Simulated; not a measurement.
```yaml
crystal:
  lattice:
    - [4.99677, 0.00000, 0.00000]
    - [0.00000, 4.99678, 0.00000]
    - [0.00000, 0.00000, 3.01125]
  atoms:
    - { symbol: Sn, position: [0.50000, 0.50000, 0.50000] }
    - { symbol: Sn, position: [0.00000, 0.00000, 0.00000] }
    - { symbol: O, position: [0.28196, 0.33124, 0.00000] }
    - { symbol: O, position: [0.78196, 0.16876, 0.50000] }
    - { symbol: O, position: [0.21804, 0.83124, 0.50000] }
    - { symbol: O, position: [0.71804, 0.66876, 0.00000] }
```

Space group Pnnm; a point of a scan over the structure, not its minimum; a structure from a database of computed crystals, not necessarily the ambient phase; changed on purpose from its base cell (mode 4 frozen in at -0.168 Å, strain +e along z and -e/2 along x and y -0.0700); computed pressure about 5 GPa in this cell; PAW files of the earlier set (soft_1).

Theory: DFT PBE, scalar-relativistic, plane waves, PAW.

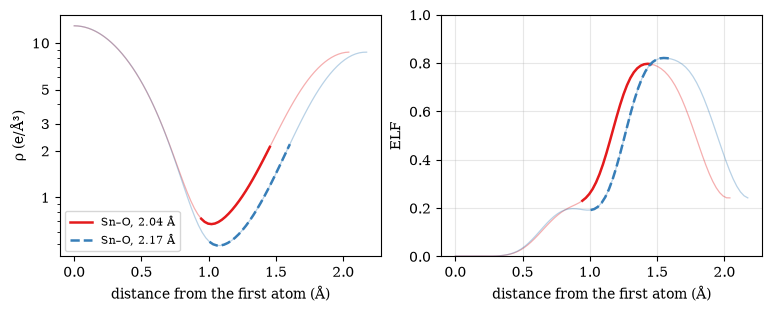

SnO$_{2}$. Valence charge density (pseudo) and ELF along straight lines between neighbouring atoms. Thin, pale parts lie inside the atomic spheres.

In a PAW calculation such maps are meaningful between the atoms, not at the nuclei.

Q: Compare the contacts.

A: Sn–O (2.04 Å): ρ at the midpoint is about 0.67 e/Å³; the ELF peaks at about 0.80 in the valence shell of O, 0.6 Å from its nucleus, and is about 0.30 at the midpoint (no localised pair shows between them).
Sn–O (2.17 Å): ρ at the midpoint is about 0.49 e/Å³; the ELF peaks at about 0.80 in the valence shell of O, 0.6 Å from its nucleus, and is about 0.20 at the midpoint: no localised pair shows between them.

Cost: the PBE single point behind this (6 atoms in its input) took 20 s of wall time on 2 threads of Arm Neoverse N1, with a peak memory of 0.47 GiB. The command was `dft run input.yaml --threads 2 --pin off --max-ram 4096MiB --backend cpu --events-out ev --progress --plain --runs-dir out`. The host was shared, and the program was a development build.
